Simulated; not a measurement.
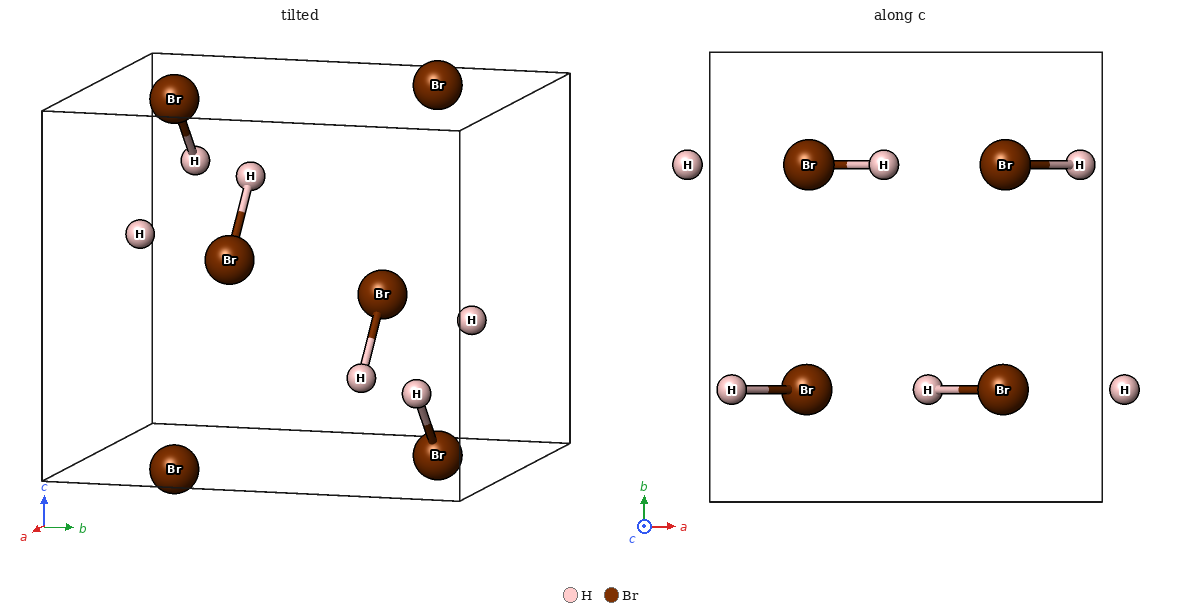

We look at a ball-and-stick model of the crystal slightly off an axis and along the c axis. The conventional unit cell is drawn as a box.

HBr, space group Pnma (No. 62), a = 5.347 Å, b = 6.120 Å, c = 5.261 Å, α = 90.00°, β = 90.00°, γ = 90.00°. It derives from a structure listed in the Materials Project. Earlier steps of the study may have refined or changed the cell and positions. It went into a calculation with the program.

This one geometry was computed with an electronic-structure code (DFT, plane waves, PAW) at five levels of theory: PBE0, PBE, HSE06, r2SCAN and PBE with spin-orbit coupling.

**How does the band gap change with the level of theory?**

PBE with spin-orbit coupling: a gap of 4.54 eV, direct; PBE: a gap of 4.62 eV, direct; r2SCAN: a gap of 5.24 eV, direct; HSE06: a gap of 5.93 eV, direct; PBE0: a gap of 6.65 eV, direct.

**Collect the results in a table.**

| level | cutoff (eV) | k-mesh of the run's cell | gap (eV) | pressure (GPa) |
| --- | --- | --- | --- | --- |
| PBE0 | 420 | 4×4×2 | 6.65 | 0.9 |
| PBE | 420 | 6×6×4 | 4.62 | 1.7 |
| HSE06 | 420 | 4×4×2 | 5.93 | 1.0 |
| r2SCAN | 500 | 6×6×4 | 5.24 | 0.6 |
| PBE with spin-orbit coupling | 420 | 6×6×4 | 4.54 | 1.7 |

Gaps are taken on the k-mesh, the band path or extra points of each run.

Time and hardware: 5 timed runs behind this (inputs of 8 atoms) took 11 to 62 s of wall time each (median 40 s), on 4 threads of Arm Neoverse V2. For example: r2SCAN single point, 11 s; PBE band structure, 13 s; PBE0 single point, 60 s; HSE06 single point, 62 s. Each time covers all that its run computed. The hosts were shared, so the times are rough. The program was a development build.
